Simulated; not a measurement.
## Geometry relaxation, with input and output: Cu (part 1 of 2)

System: Cu (slab, 4 atoms in the cell).
Method: DFT PBEsol, scalar-relativistic, plane waves, PAW, no spin polarisation.

The structure derives from an entry of the Crystallography Open Database. The input holds or restrains some coordinates. It belongs to a series of runs on one base structure; here: clean slab, lower half held. Figures and captions count atoms from 1; the log counts them from 0 in places.

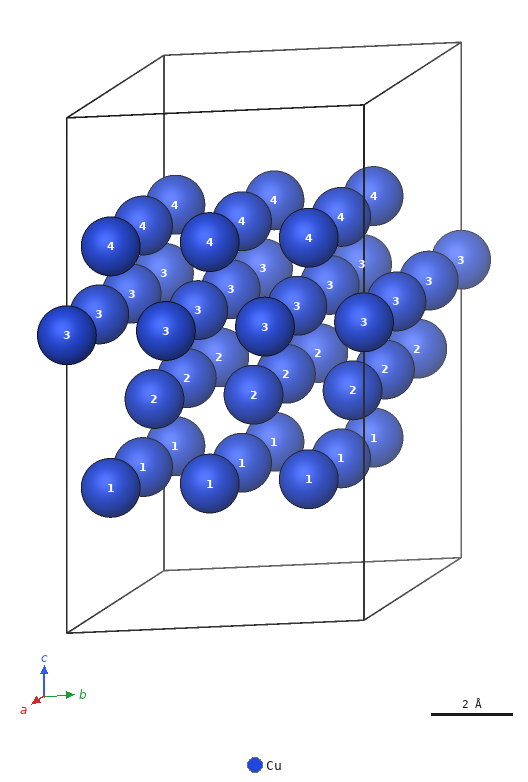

**Figure 1.** The starting structure (spheres-only view of the 3 × 3 repeat of the cell, with the vacuum cut short, seen slightly off an axis; atoms are numbered from 1 in the order of the input). An atom can appear more than once, as a periodic image.

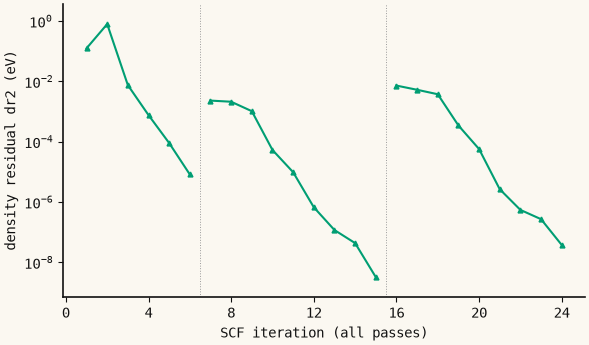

**Figure 2.** Convergence of the self-consistent field: density residual dr2 against the SCF iteration. The dotted lines part the SCF passes of the relaxation: geometry steps, rejected trials and re-solves on a re-selected basis. The passes take 6, 9 and 9 iterations.

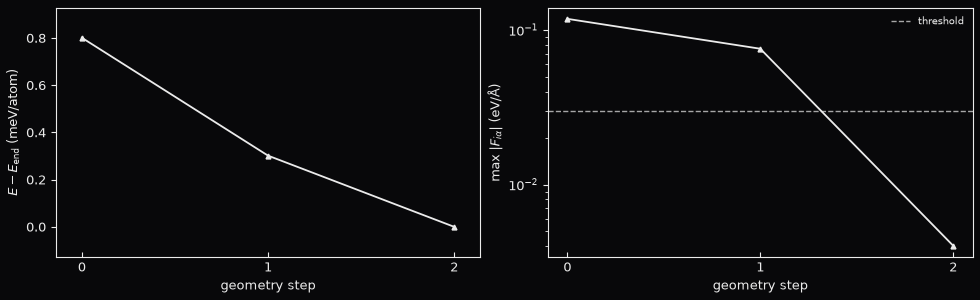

**Figure 3.** Progress of the restrained relaxation, step by step (the first geometry is step 0 here and step 1 in the log).

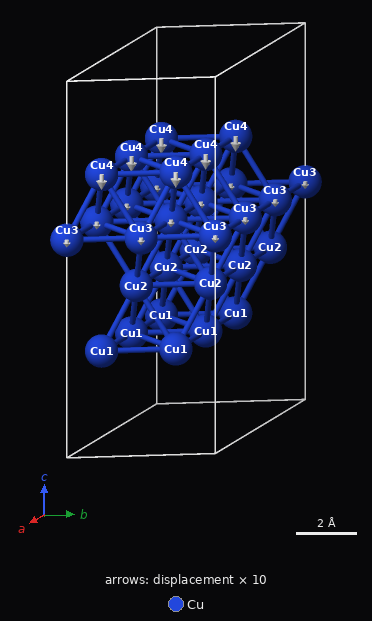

**Figure 4.** The starting structure with the displacements as white arrows, magnified 10 times (ball-and-stick view of the 3 × 2 repeat of the cell, with the vacuum cut short, seen slightly off an axis). After 2 geometry steps the energy has fallen by 0.8 meV per atom. The largest force component left free by the constraints goes from 0.12 to 0.004 eV/Å. The atom that moves furthest is Cu4 (0.054 Å). The lattice vectors keep their values. Among the contacts that change: Cu2–Cu3 2.520 → 2.498 Å. (Atoms are counted from 1 in the order of the input.)

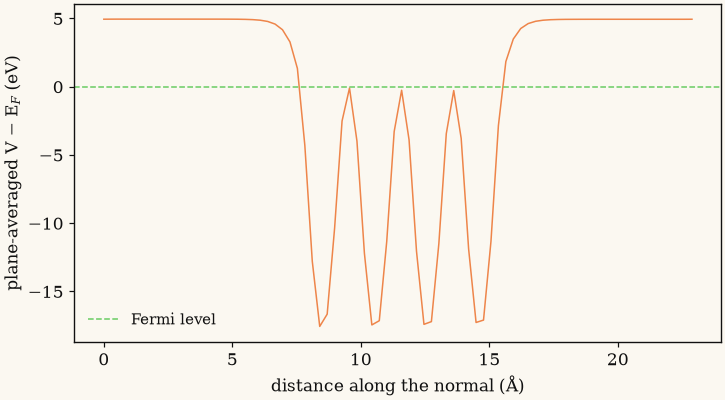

**Figure 5.** Plane average of the electrostatic potential energy of an electron across the cell, from the Fermi level. The vacuum level lies 4.94 eV above the Fermi level.

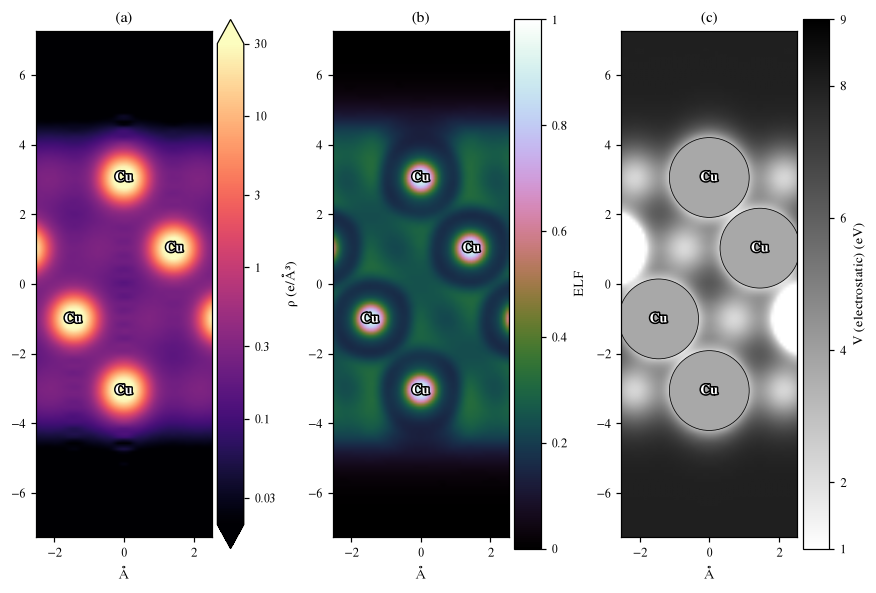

**Figure 6.** (a) valence pseudo-density; (b) ELF; (c) electrostatic potential (local pseudopotential plus Hartree) felt by an electron on the (110) plane of the calculation cell, a cut from vacuum to vacuum. Grey discs, where drawn, cover atomic cores. The section cuts through Cu sites. Cu–Cu (2.50 Å): ρ is about 0.3 e/Å³ halfway; the ELF is about 0.20 at the midpoint; no shared electron pair. The density dies away to nearly zero in the vacuum. The strong features right at Cu lie inside the PAW spheres (semicore, d or f shells) and say nothing about bonding. In a PAW calculation such maps are meaningful between the atoms, not at the nuclei.

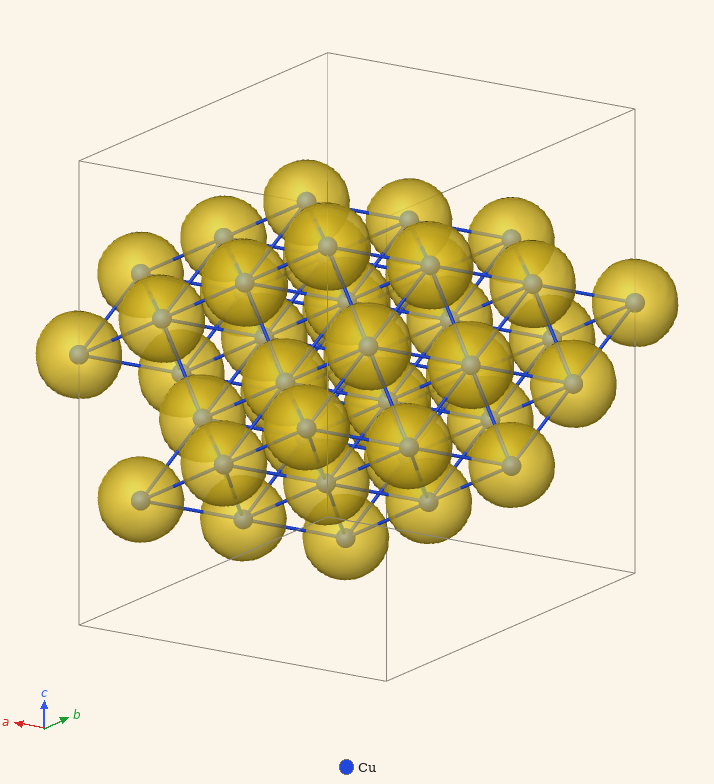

**Figure 7.** Isosurface of the valence electron density at 0.4 e/Å³ (yellow), seen at an oblique angle. Sticks mark near contacts. At this value the density breaks into separate islands; it holds about 90 % of the electrons treated as valence (semicore included). It is pinched off along the Cu–Cu (2.50 Å) contacts. On the grid the lowest density along these lines, outside the cores, is 0.3 e/Å³ (Cu–Cu, 2.50 Å).

These pictures come from the run below.

### Input
```yaml
crystal:
  lattice:
    - [2.5196845177, 0.0, 0.0]
    - [-1.2598422588, 2.1821108018, 0.0]
    - [0.0, 0.0, 23.1719413811]
  atoms:
    - { symbol: Cu, position: [0.6666666667, 0.3333333333, 0.3668229545] }
    - { symbol: Cu, position: [0.3333333333, 0.6666666667, 0.4556076515] }
    - { symbol: Cu, position: [0.0, 0.0, 0.5443923485] }
    - { symbol: Cu, position: [0.6666666667, 0.3333333333, 0.6331770455] }
basis:
  ecutwfc: 420
kpoints:
  mp_grid: { grid: [12, 12, 1] }
hamiltonian:
  xc: pbesol
scf:
  occupations: { method: gaussian, width: 0.1 }
output:
  forces: true
  eigenvalues: true
  write_density: true
  write_potential: true
  elf: true
  volumetric_format: npy
relax:
  adjacent_minimum: "off"
  f_tol: 0.03
  max_steps: 70
  constraints: [{ sites: [0, 1] }]
efield:
  axis: 3
  dipole_correction: true
  ramp_width: 0.04
```

Command:
```bash
dft run input.yaml --threads 1 --pin off --max-ram 2560MiB --backend cpu --events-out ev --progress --plain --runs-dir out
```

### What the program printed
```
Engine: dft, aarch64-unknown-linux-gnu
Pseudopotentials: kind: paw
Pseudopotential: Cu, paw, valence charge 19, recommended cutoff 420 eV (normal), Cu.paw
Functional definition: PBEsol
  exchange = pbesol_x
  correlation = pbesol_c
Crystal: 4 atoms, lattice volume = 127.405 Å³
Basis set: ecut = 420 eV, 2519 PW (Γ), exchange–correlation on 36×36×320 points (8 copies of the dense FFT grid, shifted against one another)
Bands: 46, of which v1, the nominal top of the filled ones, is band 38 counted from 1 (37 counted from 0)
Symmetry: 6 space group operations
k-points: 19 of 144 (time reversal used)
Non-local potential: Cu, projectors of the file, l = 0: 3, l = 1: 2, l = 2: 3, l = 3: 1
PAW form: soft (Blöchl's): semilocal exchange-correlation on the pseudo side does not see the compensation charge
PAW frozen core: Cu, regenerated for the run's functional, and the local potential with it (the file was generated under x = pbe(κ = 0.804, μ = 0.2195149727645171), c = pbe(β = 0.06672455060314922))
PAW one-centre angular grid: Cu, 590 points (default); XC on 64 Gauss nodes
Initial density: superposition of atomic densities (neutral atoms: chi_scale 0, normalization atom), corrected by the library's trained network
Initial wavefunctions: pseudopotential atomic-orbital guess
Functional: x = pbesol(κ = 0.804, μ = 0.12345679012345678), c = pbesol(β = 0.046)
SCF iter   1: F=—  HF=-26353.988326 eV  |F-HF|=—  |Δ(HF+E_count)|=         —  Δρ=1.26e-2  dr2=1.24e-1  ethr=1.77e-3  p=0.000 e·Å  D=1.27e-13 V/Å  ΔV_dip=-0.00 eV  dr2_dipole=1.30e-7  V_vac-E_F(+/−)=4.80/4.80 eV  ⟨swp⟩=8.4  Hψ=3898  notcnv=0  defer=10
efield: sawtooth ramp at fractional position 0.9800 (placed from the atoms, in the widest stretch of the axis that holds none; the zero of the levels goes with the place), width 0.0400; the density the first Hamiltonian is built on has a dipole p = 0.000 e·Å; the dipole correction subtracts the counter field D = 1.27e-13 V/Å, which shifts the + side's vacuum level by -0.00 eV against the − side's; the planar-averaged density in the ramp window peaks in size at 4.1e-5 e/Å³
preconditioner: auto → LDOS  [insulator: Δε(μ)=0.210 eV  Ē_g=8.614 eV  σ=0.100 eV  W_gap=0.53  n_scr=18 (ndim 8)  ℏωp=21.8 eV  f_vac=0.602  D(μ)=1.76/eV (n_scr^D=10)  ε∞_Penn≈7.4  β→1.0]
SCF iter   2: F=—  HF=-26354.156326 eV  |F-HF|=—  |Δ(HF+E_count)|=   1.68e-1  Δρ=3.29e-2  dr2=7.89e-1  ethr=1.63e-4  p=-0.000 e·Å  D=-2.25e-5 V/Å  ΔV_dip=0.00 eV  dr2_dipole=2.68e-7  V_vac-E_F(+/−)=5.17/5.17 eV  ⟨swp⟩=3.0  Hψ=2233  notcnv=0  defer=38
SCF iter   3: F=—  HF=-26353.967366 eV  |F-HF|=—  |Δ(HF+E_count)|=   1.89e-1  Δρ=3.15e-3  dr2=7.45e-3  ethr=1.63e-4  p=-0.000 e·Å  D=-1.54e-6 V/Å  ΔV_dip=0.00 eV  dr2_dipole=1.15e-7  V_vac-E_F(+/−)=4.92/4.92 eV  ⟨swp⟩=2.6  Hψ=1740  notcnv=0  defer=38
SCF iter   4: F=—  HF=-26353.965100 eV  |F-HF|=—  |Δ(HF+E_count)|=   2.27e-3  Δρ=8.36e-4  dr2=7.57e-4  ethr=9.80e-6  p=0.000 e·Å  D=4.53e-6 V/Å  ΔV_dip=-0.00 eV  dr2_dipole=3.68e-9  V_vac-E_F(+/−)=4.93/4.93 eV  ⟨swp⟩=2.5  Hψ=1624  notcnv=0  defer=38
SCF iter   5: F=—  HF=-26353.965006 eV  |F-HF|=—  |Δ(HF+E_count)|=   9.45e-5  Δρ=2.89e-4  dr2=8.95e-5  ethr=9.96e-7  p=0.000 e·Å  D=3.95e-6 V/Å  ΔV_dip=-0.00 eV  dr2_dipole=6.00e-11  V_vac-E_F(+/−)=4.94/4.94 eV  ⟨swp⟩=2.1  Hψ=1372  notcnv=0  defer=38
SCF iter   6: F=-26353.964988 eV  HF=-26353.964992 eV  |F-HF|=3.76e-6  |Δ(HF+E_count)|=   1.40e-5  Δρ=7.66e-5  dr2=8.14e-6  ethr=2.96e-8  p=0.000 e·Å  D=1.71e-6 V/Å  ΔV_dip=-0.00 eV  dr2_dipole=2.21e-10  V_vac-E_F(+/−)=4.95/4.95 eV  ⟨swp⟩=20.9  Hψ=9956  notcnv=0
SCF 1 converged in 6 iterations: F = -26353.964988 eV  dr2 = 8.14e-6
  greatest PAW one-centre occupation: 1.000 electrons in one spin orbital (limit 2), on the Cu atom at site 0 (counted from 0), in its partial waves of l = 0
relax step   1: F+E_penalty+E_count = -26353.96498776 eV  Δ(F+E_penalty+E_count) = +0.000e0 eV  max|allowed force component| = 1.182e-1 eV/Å  Δτ_max = 0.0000 Å  (6 SCF iters, dr2 threshold 2.25e-5 eV, accepted)
Initial density: handed on by an earlier stage of this run
Initial wavefunctions: those handed on with the density
iter 1 solved again at ethr=3.23e-6 eV; its pass at ethr=3.10e-3 eV (dr2=2.45e-3 eV) is discarded
```
